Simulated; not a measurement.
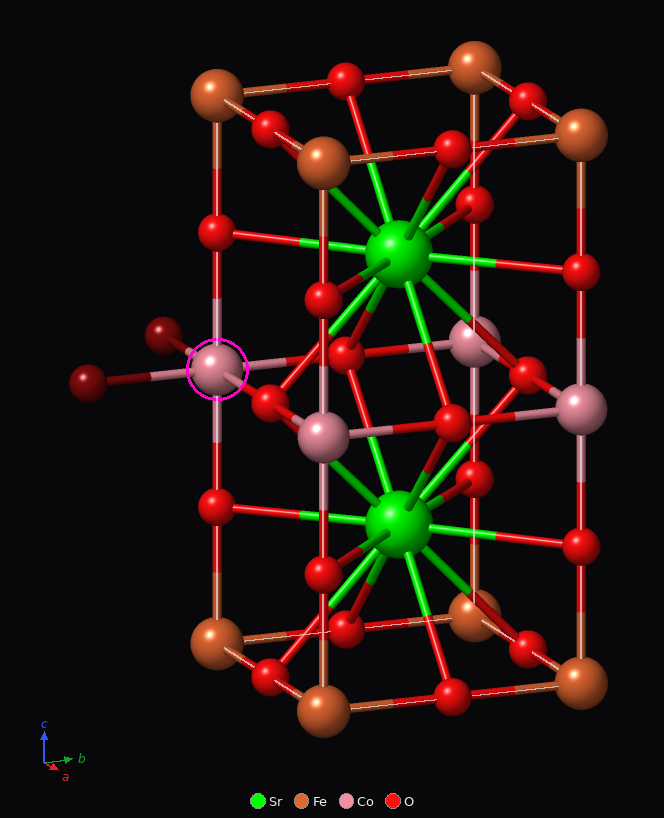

A ball-and-stick rendering, viewed slightly off an axis. The wireframe shows the conventional unit cell. The neighbours of the ringed atom that lie outside the box are added in fainter colours.

What ratio of elements does the structure have?

Sr2FeCoO6. The cell holds 2 Sr, 1 Fe, 1 Co, 6 O, counting shared atoms by their share.

Name the atom inside the ring and give its neighbours.

It is the only cobalt atom in the cell, bonded to six O in an octahedral arrangement.

Which of the Bravais lattices applies?

Primitive tetragonal.

Determine the space group.

P4/mmm (No. 123).

What extended units do the bonds make?

The bonds build a three-dimensional framework.

The initial geometry was a structure listed in the Materials Project. Earlier steps of the study may have refined or changed the cell and positions. It was the input of a calculation with the program.

At this level of theory the cell isn't at rest (stretched, at -6 GPa), so its distances can differ from those at equilibrium, the more so the softer the solid.

The PBE single point behind this (10 atoms in its input) needed 17 s on one thread of Intel Xeon 6975P-C (Granite Rapids), with a peak memory of 0.58 GiB. The command was `dft run input.yaml --threads 1 --pin off --max-ram 2560MiB --backend cpu --events-out ev --progress --plain --runs-dir out`. The host was shared, and the program was a development build.
